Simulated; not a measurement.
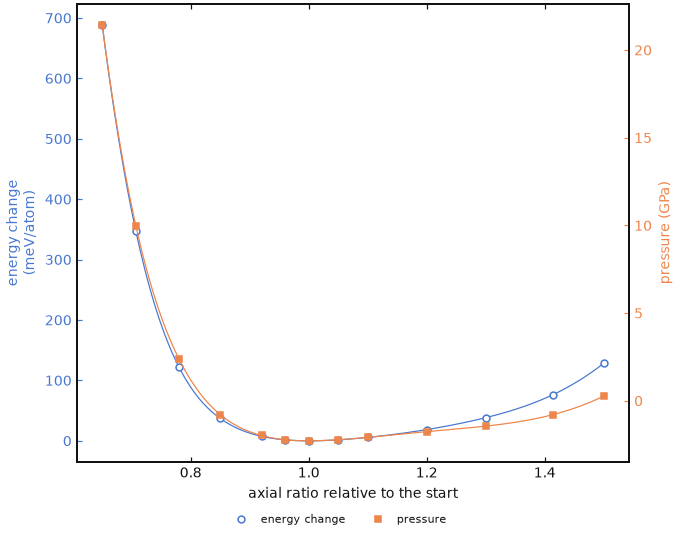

The figure shows the energy change and pressure against relative axial ratio for GaNi, space group Pm-3m (No. 221).

Cell as given: a = 2.886 Å, b = 2.886 Å, c = 2.886 Å, α = 90.00°, β = 90.00°, γ = 90.00°; 2 atoms.

Computed with an electronic-structure code: deformation of a crystal at fixed volume, lengths along the axis scaled against those across it, fractional coordinates fixed, by plane-wave density functional theory with PAW datasets, free energies less that of the undisturbed cell, pressure positive in compression; scalar-relativistic. Level: PBEsol, no spin polarisation.

- wave cutoff: 420 eV
- k mesh: 18×18×18
- occupations: Gaussian
- smearing width: 0.15 eV
- k shift: (0, 0, 0) (mesh steps)
- start: as given
- path: tetragonal
- axis direction: (0, 0, 1) (Cartesian unit vector)

The numbers behind the figure:

```
axial ratio relative to the start  energy change (meV/atom)  pressure (GPa)
                            0.650                       689            21.4
                            0.707                       347            10.0
                            0.780                       122             2.4
                            0.850                        37            -0.8
                            0.920                         7            -2.0
                            0.960                         2            -2.2
                            1.000                         0            -2.3
                            1.050                         2            -2.2
                            1.100                         6            -2.1
                            1.200                        19            -1.8
                            1.300                        38            -1.4
                            1.414                        76            -0.8
                            1.500                       128             0.3
```

Limits of the calculation: no spin polarisation, a magnetic state may lie lower; reference crystal is not relaxed.

Cost: 13 of the runs behind this (PBEsol single point; inputs of 2 atoms) took 6 to 26 s of wall time each (median 17 s), on one thread of Arm Neoverse V1. Launch command: `dft run input.yaml --threads 1 --pin off --max-ram 2560MiB --backend cpu --events-out ev --progress --plain --runs-dir out`. The hosts were shared with other jobs. The program was a development build.
